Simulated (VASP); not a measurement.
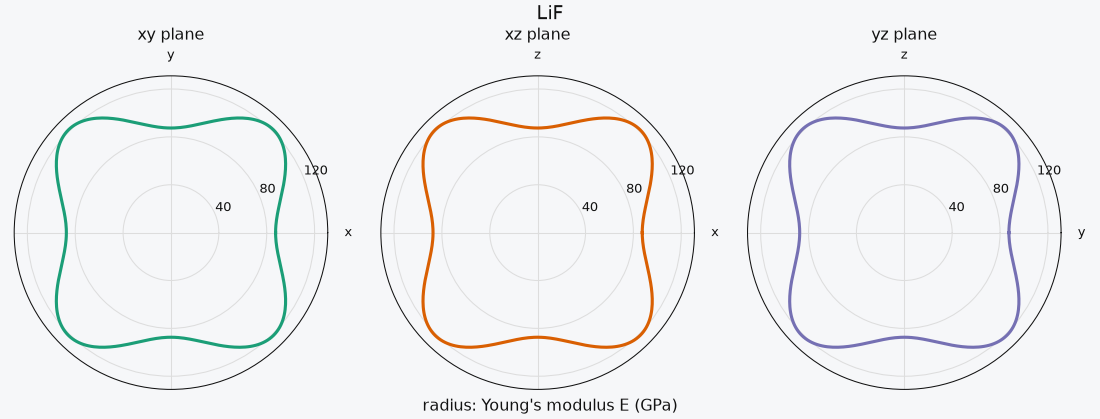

The picture above shows the Young's modulus as a function of direction in the xy, xz and yz planes for LiF, space group Fm-3m (No. 225).

Starting cell:
```yaml
crystal:
  lattice:
    - [0.00000, 2.02642, 2.02642]
    - [2.02642, 0.00000, 2.02642]
    - [2.02642, 2.02642, 0.00000]
  atoms:
    - { symbol: Li, position: [0.00000, 0.00000, 0.00000] }
    - { symbol: F, position: [0.50000, 0.50000, 0.50000] }
```

Method: plane-wave DFT, no spin polarisation; elastic constants in Voigt order on the axes of the given cell (VASP 6.6.1). Level: PBE.

```
       setting                                 value
        k mesh                              12×12×12
   occupations                              Gaussian
smearing width                               0.03 eV
    potentials  VASP PAW PBE potentials, recommended
   wave cutoff                                600 eV
       read at                          relaxed cell
```

The cell shown is the relaxed one, at which the result was read.

Question: Between which limits does E lie over all directions?

Answer: Over all directions E runs from 87 to 139 GPa, a ratio of 1.59.

Question: What is E along the Cartesian axes and along their diagonal?

Answer: E is 87 GPa along x, y and z alike, and 139 GPa along the body diagonal x + y + z.

The PBE elastic-constant run behind this (2 atoms in its input) needed 6.6 min of wall time on one MPI rank of Intel Xeon Platinum 8559C (Emerald Rapids). Launch command: `mpirun -np 1 vasp_std > vasp.out`. The host was shared, so the time is rough.
